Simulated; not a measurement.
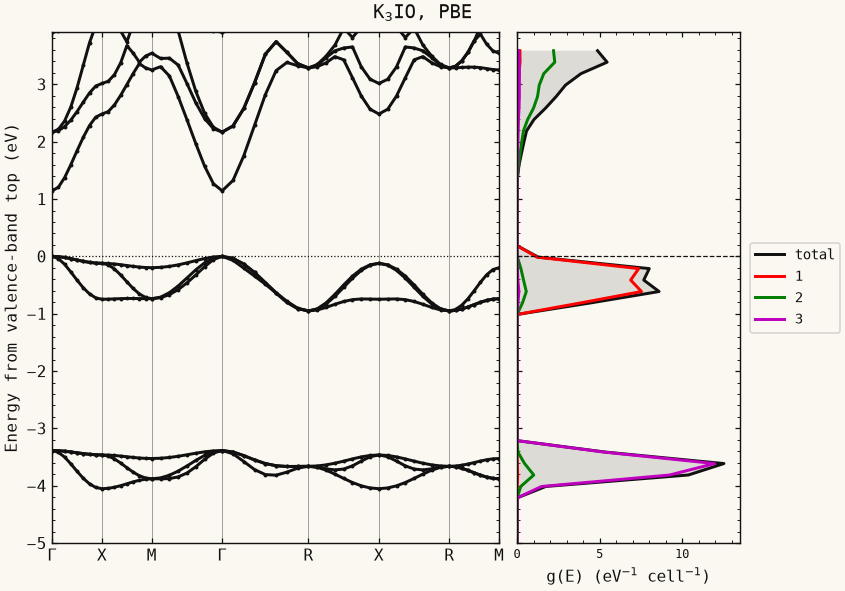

Band structure and density of states. Energies are counted from the top of the valence band. The path runs straight from each named point to the next. The partial curves are projected on Löwdin-orthogonalised atomic shells; they sum to less than the total at higher energies, where shells without a projector contribute.

Calculation on K$_{3}$IO, space group Pm-3m (No. 221), 5 atoms in the cell; a = 5.28 Å, b = 5.28 Å, c = 5.28 Å, α = 90.00°, β = 90.00°, γ = 90.00°.

DFT, PBE, PAW with the program's default frozen-core files, scalar-relativistic, no spin polarisation, 5×5×5 k mesh, 420 eV cutoff, Fermi-Dirac smearing of 0.02 eV.

Question: Assign each number in the legend. The candidates: I, K, O.

Answer: 1 is O; 2 is K; 3 is I.

Question: What does the band structure say about the gap?

Answer: The bands leave a gap. The gap along this path is 1.14 eV and direct: both edges lie at Γ.

Spin-orbit coupling is left out, which matters for I.

Time and hardware: the run behind this (5 atoms in its input) needed 14 s of wall time on 2 threads (processor not recorded). The program was a development build.
